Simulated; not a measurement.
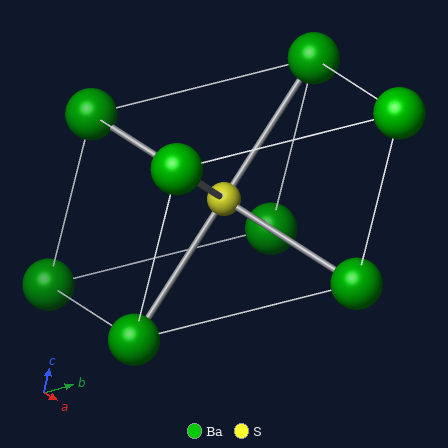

System: substitution (removed Ba, added Cr) in BaS. The picture shows the cell.

Starting cell:
```yaml
crystal:
  lattice:
    - [0.00000, 3.21430, 3.21430]
    - [3.21430, 0.00000, 3.21430]
    - [3.21430, 3.21430, 0.00000]
  atoms:
    - { symbol: Ba, position: [0.00000, 0.00000, 0.00000] }
    - { symbol: S, position: [0.50000, 0.50000, 0.50000] }
```

Calculation: charge states of a point defect in a periodic supercell, each relaxed, energies over the elements' standard states with the Fermi level at the host's valence band top, point-charge and potential alignment terms added, no band filling term, levels over that top; plane waves with PAW datasets; energies extrapolated to zero smearing. Level: PBE, allowed.

- host atoms in supercell: 32
- wave cutoff: 420 eV
- k mesh: 2×2×2
- occupations: Gaussian
- smearing width: 0.01 eV
- k shift: (0.5, 0.5, 0.5) (mesh steps)
- start displacement: 0 Å
- defect kind: substitution
- removed element: Ba
- added element: Cr
- defect place: (0, 0, 0) (fraction of the host cell vector)
- host gap: 2.233 eV
- static dielectric xx yy zz: (15.31, 15.31, 15.31)

Predict the formation energy of each charge state against the Fermi level.

The stable charge changes at 1.41 eV (+1/0) and 1.80 eV (0/−1) above the valence band top. Of the charges run, the lowest is +1 at the valence band top, +1 at mid-gap and −1 at the conduction band bottom, 2.23 eV higher. With the Fermi level at mid-gap the formation energy is 5.3 eV against the elements' standard states.

| charge | formation energy with the Fermi level at the valence band top (eV) |
| --- | --- |
| +1 | 4.22 |
| 0 | 5.63 |
| −1 | 7.43 |

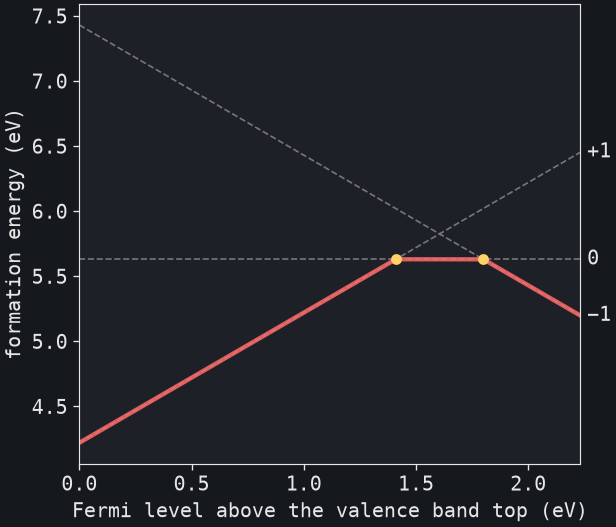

The thick line follows the lowest charge state; the axis spans the host's computed gap.

Keep in mind: a crossing between the sampled k points may be missed; another magnetic order may lie lower; charged cell in a neutralising background; coarse k mesh; narrow smearing for a metal; potential alignment in doubt; small supercell; symmetry that the supercell leaves at the site kept.

Wall time of the runs with 32 atoms in the input: PBE single point, 7.5 s on 4 threads of Intel Xeon Platinum 8375C (Ice Lake); PBE relaxation (3 runs), 1.8 to 2 min each on 4 threads of Arm Neoverse V2. Launch command: `dft run input.yaml --threads 4 --pin off --max-ram 6144MiB --backend cpu --events-out ev --progress --plain --runs-dir out`. This isn't a like-for-like benchmark. The machines were shared, so the times are rough. The program was a development build.
